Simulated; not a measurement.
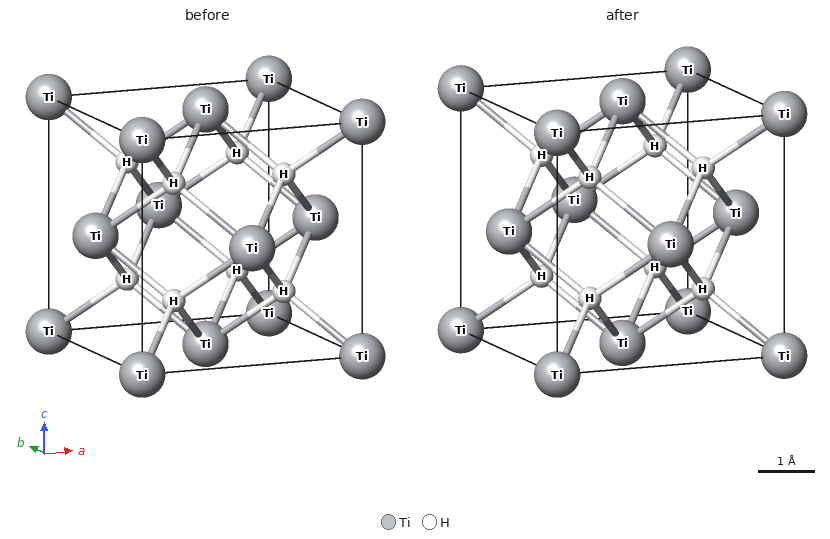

The structure of crystalline TiH₂ (a generated structure, set up in Fm-3m) (coarse preliminary run) before (left) and after (right) a relaxation, at one scale.

A ball-and-stick model of the conventional cell (4 times the calculation's cell), seen slightly off an axis. Lengths and directions refer to the drawn axes.

Case: V → Ti on all its sites, cell and atoms relaxed.

All numbers below come from DFT PBE, scalar-relativistic, plane waves, PAW. Settings: plane-wave cutoff 420 eV; k-point mesh 8 × 8 × 8; occupations gaussian; smearing width 0.1 eV; no spin polarisation; cell and atoms relaxed; force threshold 0.05 eV/Å; at most 60 steps.

> Describe what moved and what it gained.

After 2 accepted moves (3 points after the start) the energy has fallen by 27.5 meV per atom. All forces vanish by symmetry, so only the cell relaxes. Pressure: 15.22 GPa at the start and −0.20 GPa at the end. The SCF was repeated once at an unchanged geometry on a basis and grid sized afresh for the cell, which shifted the energy by 1.1 meV per atom at most. The atoms keep their places relative to the cell (all moves are under 0.005 Å). The volume changes by +9.6 %, with a = b = c 4.291 → 4.425 Å (+3.1 %). Near-neighbour distances that change, for instance: Ti–Ti 3.034 → 3.129 Å, H–Ti 1.858 → 1.916 Å. The space group stays Fm-3m (No. 225).

The PBE cell relaxation behind this (3 atoms in its input) took 2.7 s of wall time on one thread (processor not recorded). The program was a development build.
